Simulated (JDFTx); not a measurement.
**Electronic-structure run of CoO**

The run: band-structure run of CoO (Fm-3m, 2 atoms in the cell). Method and program: Kohn-Sham DFT of a periodic cell, LDA, PseudoDojo-SR-LDA-0.4.1-standard, spin-polarised (JDFTx 1.7.0 (patched build)).

The structure derives from an entry of the Crystallography Open Database.

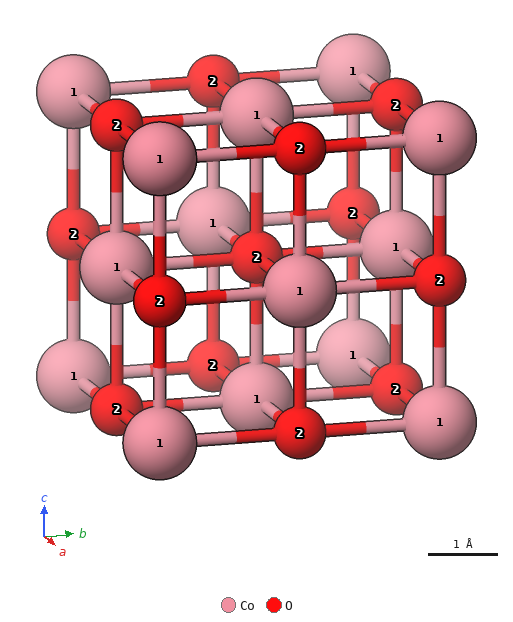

The structure as given in the input (ball-and-stick view of the cell 4 times as large as that of the calculation, set on its symmetry axes, seen slightly off an axis; atoms are numbered from 1 in the order of the input). Near neighbours in the crystal (not all of them lie inside the picture): Co has 6 O at 2.13 Å; O has 6 Co at 2.13 Å.

### The input
```
include CoO.lattice
coords-type Lattice
include CoO.ionpos

ion-species pseudo/Co.upf
ion-species pseudo/O.upf
elec-cutoff 48 384
elec-ex-corr lda-PW
elec-smearing Fermi 0.0018374661
elec-n-bands 19
spintype z-spin
initial-magnetic-moments Co 2
elec-initial-magnetization 2.88224 yes
electronic-minimize nIterations 30 energyDiffThreshold 1e-06
davidson-band-ratio 1.3
forces-output-coords Cartesian
include path.kpoints
symmetries none
fix-electron-density run.$VAR

dump-name bands.$VAR
dump End Ecomponents EigStats BandEigs Kpoints Forces
```

### File CoO.lattice
```
lattice \
    0.0000000000     4.0279512346     4.0279512346 \
    4.0279512346     0.0000000000     4.0279512346 \
    4.0279512346     4.0279512346     0.0000000000
```

### File CoO.ionpos
```
ion Co     0.0000000000     0.0000000000     0.0000000000 1
ion O      0.5000000000     0.5000000000     0.5000000000 1
```

### File path.kpoints
```
kpoint +0.0000000000 +0.0000000000 +0.0000000000 0.020000000000
kpoint +0.0714285714 +0.0000000000 +0.0714285714 0.020000000000
kpoint +0.1428571429 +0.0000000000 +0.1428571429 0.020000000000
kpoint +0.2142857143 +0.0000000000 +0.2142857143 0.020000000000
kpoint +0.2857142857 +0.0000000000 +0.2857142857 0.020000000000
kpoint +0.3571428571 +0.0000000000 +0.3571428571 0.020000000000
kpoint +0.4285714286 +0.0000000000 +0.4285714286 0.020000000000
kpoint +0.5000000000 +0.0000000000 +0.5000000000 0.020000000000
kpoint +0.5000000000 +0.0833333333 +0.5833333333 0.020000000000
kpoint +0.5000000000 +0.1666666667 +0.6666666667 0.020000000000
kpoint +0.5000000000 +0.2500000000 +0.7500000000 0.020000000000
kpoint +0.4375000000 +0.3125000000 +0.7500000000 0.020000000000
kpoint +0.3750000000 +0.3750000000 +0.7500000000 0.020000000000
kpoint +0.3281250000 +0.3281250000 +0.6562500000 0.020000000000
kpoint +0.2812500000 +0.2812500000 +0.5625000000 0.020000000000
kpoint +0.2343750000 +0.2343750000 +0.4687500000 0.020000000000
kpoint +0.1875000000 +0.1875000000 +0.3750000000 0.020000000000
kpoint +0.1406250000 +0.1406250000 +0.2812500000 0.020000000000
kpoint +0.0937500000 +0.0937500000 +0.1875000000 0.020000000000
kpoint +0.0468750000 +0.0468750000 +0.0937500000 0.020000000000
kpoint +0.0000000000 +0.0000000000 +0.0000000000 0.020000000000
kpoint +0.0833333333 +0.0833333333 +0.0833333333 0.020000000000
kpoint +0.1666666667 +0.1666666667 +0.1666666667 0.020000000000
kpoint +0.2500000000 +0.2500000000 +0.2500000000 0.020000000000
kpoint +0.3333333333 +0.3333333333 +0.3333333333 0.020000000000
kpoint +0.4166666667 +0.4166666667 +0.4166666667 0.020000000000
kpoint +0.5000000000 +0.5000000000 +0.5000000000 0.020000000000
kpoint +0.5250000000 +0.4500000000 +0.5250000000 0.020000000000
kpoint +0.5500000000 +0.4000000000 +0.5500000000 0.020000000000
kpoint +0.5750000000 +0.3500000000 +0.5750000000 0.020000000000
kpoint +0.6000000000 +0.3000000000 +0.6000000000 0.020000000000
kpoint +0.6250000000 +0.2500000000 +0.6250000000 0.020000000000
kpoint +0.5625000000 +0.2500000000 +0.6875000000 0.020000000000
kpoint +0.5000000000 +0.2500000000 +0.7500000000 0.020000000000
kpoint +0.5000000000 +0.2916666667 +0.7083333333 0.020000000000
kpoint +0.5000000000 +0.3333333333 +0.6666666667 0.020000000000
kpoint +0.5000000000 +0.3750000000 +0.6250000000 0.020000000000
kpoint +0.5000000000 +0.4166666667 +0.5833333333 0.020000000000
kpoint +0.5000000000 +0.4583333333 +0.5416666667 0.020000000000
kpoint +0.5000000000 +0.5000000000 +0.5000000000 0.020000000000
kpoint +0.4791666667 +0.4791666667 +0.5416666667 0.020000000000
kpoint +0.4583333333 +0.4583333333 +0.5833333333 0.020000000000
kpoint +0.4375000000 +0.4375000000 +0.6250000000 0.020000000000
kpoint +0.4166666667 +0.4166666667 +0.6666666667 0.020000000000
kpoint +0.3958333333 +0.3958333333 +0.7083333333 0.020000000000
kpoint +0.3750000000 +0.3750000000 +0.7500000000 0.020000000000
kpoint +0.6250000000 +0.2500000000 +0.6250000000 0.020000000000
kpoint +0.5833333333 +0.1666666667 +0.5833333333 0.020000000000
kpoint +0.5416666667 +0.0833333333 +0.5416666667 0.020000000000
kpoint +0.5000000000 +0.0000000000 +0.5000000000 0.020000000000
```

Run as:
```bash
jdftx -c 1 -i bands.in -o bands.out
```

### Log
```
*************** JDFTx 1.7.0 (patched build) ***************

Input parsed successfully to the following command list (including defaults):
[... the input with its defaults ...]

---------- Initializing the Grid ----------
R =
[            0      4.02795      4.02795  ]
[      4.02795            0      4.02795  ]
[      4.02795      4.02795            0  ]
unit cell volume = 130.702
G =
[  -0.779948   0.779948   0.779948  ]
[   0.779948  -0.779948   0.779948  ]
[   0.779948   0.779948  -0.779948  ]
Minimum fftbox size, Smin = [  52  52  52  ]
Chosen fftbox size, S = [  54  54  54  ]

---------- Initializing tighter grid for wavefunction operations ----------
R =
[            0      4.02795      4.02795  ]
[      4.02795            0      4.02795  ]
[      4.02795      4.02795            0  ]
unit cell volume = 130.702
G =
[  -0.779948   0.779948   0.779948  ]
[   0.779948  -0.779948   0.779948  ]
[   0.779948   0.779948  -0.779948  ]
Minimum fftbox size, Smin = [  36  36  36  ]
Chosen fftbox size, S = [  36  36  36  ]

---------- Exchange Correlation functional ----------
Initalized Slater LDA exchange.
Initalized Perdew-Wang LDA correlation.

---------- Setting up pseudopotentials ----------
Width of ionic core gaussian charges (only for fluid interactions / plotting) set to 0

Reading pseudopotential file 'pseudo/Co.upf':
  'Co' pseudopotential, 'SLA  PW   NOGX NOGC' functional
  Generated using ONCVPSP code by D. R. Hamann
  17 valence electrons, 4 orbitals, 6 projectors, 1001 radial grid points, with lMax = 2
    3S    l: 0   occupation:  2.0   eigenvalue: -3.743756
    3P    l: 1   occupation:  6.0   eigenvalue: -2.407651
    3D    l: 2   occupation:  7.0   eigenvalue: -0.310943
    4S    l: 0   occupation:  2.0   eigenvalue: -0.208504
  Core radius for overlap checks: 1.60 bohrs.

Reading pseudopotential file 'pseudo/O.upf':
  'O' pseudopotential, 'SLA  PW   NOGX NOGC' functional
  Generated using ONCVPSP code by D. R. Hamann
  6 valence electrons, 2 orbitals, 5 projectors, 926 radial grid points, with lMax = 2
    2S    l: 0   occupation:  2.0   eigenvalue: -0.872925
    2P    l: 1   occupation:  4.0   eigenvalue: -0.338004
  Core radius for overlap checks: 1.39 bohrs.

Initialized 2 species with 2 total atoms.

Folded 50 k-points by 1x1x1 to 50 k-points.

---------- Setting up k-points, bands, fillings ----------
No reducable k-points.
Computing the number of bands and number of electrons
Calculating initial fillings.
nElectrons:  23.000000   nBands: 19   nStates: 100

----- Setting up reduced wavefunction bases (one per k-point) -----
average nbasis = 2078.720 , ideal nbasis = 2076.053

---------- Setting up ewald sum ----------
Optimum gaussian width for ewald sums = 1.829426 bohr.
Real space sum over 1331 unit cells with max indices [  5  5  5  ]
Reciprocal space sum over 2197 terms with max indices [  6  6  6  ]

---------- Allocating electronic variables ----------
Reading n_up from file 'run.n_up' ... done
Reading n_dn from file 'run.n_dn' ... done
Initializing wave functions:  linear combination of atomic orbitals
Note: number of bands (19) exceeds available atomic orbitals (14)

----------- Band structure minimization -------------
Minimization will be done independently for each quantum number.

---- Minimization of quantum number:     0  [ +0.0000000 +0.0000000 +0.0000000 ]  0.020000000  spin +1 ----
BandDavidson: Iter:   0  Eband: +0.044868850454694
BandDavidson: Iter:   1  Eband: +0.029671860601734  dEband: -1.519699e-02
BandDavidson: Iter:   2  Eband: +0.025384975423176  dEband: -4.286885e-03
BandDavidson: Iter:   3  Eband: +0.024514878739688  dEband: -8.700967e-04
[... 1129 lines of inner loops ...]
BandDavidson: Iter:   5  Eband: +0.037226752642784  dEband: -1.600707e-06
BandDavidson: Iter:   6  Eband: +0.037226454684381  dEband: -2.979584e-07
BandDavidson: Converged (dEband<1.000000e-06)
	FillingsUpdate:  mu: +0.505623892  nElectrons: 23.000000  magneticMoment: [ Abs: 2.89295  Tot: +2.88224 ]
WARNING: these k-points are no uniform mesh, so that mu and the fillings of partly filled bands are only those of these points: take mu from the calculation that made the density or potential.

Dumping 'bands.eigStats' ...
	eMin: -3.015502 at state 20 ( [ +0.000000 +0.000000 +0.000000 ] spin 1 )
	HOMO: +0.509262 at state 26 ( [ +0.500000 +0.500000 +0.500000 ] spin 1 )
	mu  : +0.505624
	LUMO: +0.502114 at state 82 ( [ -0.437500 +0.250000 -0.312500 ] spin -1 )
	eMax: +1.528664 at state 55 ( [ +0.357143 +0.000000 +0.357143 ] spin -1 )
	HOMO-LUMO gap: -0.007148
	Optical gap  : +0.007987 at state 92 ( [ +0.437500 +0.437500 -0.375000 ] spin -1 )
Done!
```

### Key numbers

```json
{"quantity": "outcome", "value": "converged"}
{"quantity": "space group (tolerance 0.01 Å)", "value": "Fm-3m (225)"}
{"quantity": "electrons treated", "value": "23"}
{"quantity": "Fermi energy", "value": "13.736 eV"}
{"quantity": "gap on the band path", "value": "0.00 eV"}
{"quantity": "hardware", "value": "1 thread of Arm Neoverse V2, 24 GiB of memory available, shared host"}
{"quantity": "wall time", "value": "29 s"}
{"quantity": "peak memory", "value": "0.12 GiB"}
```
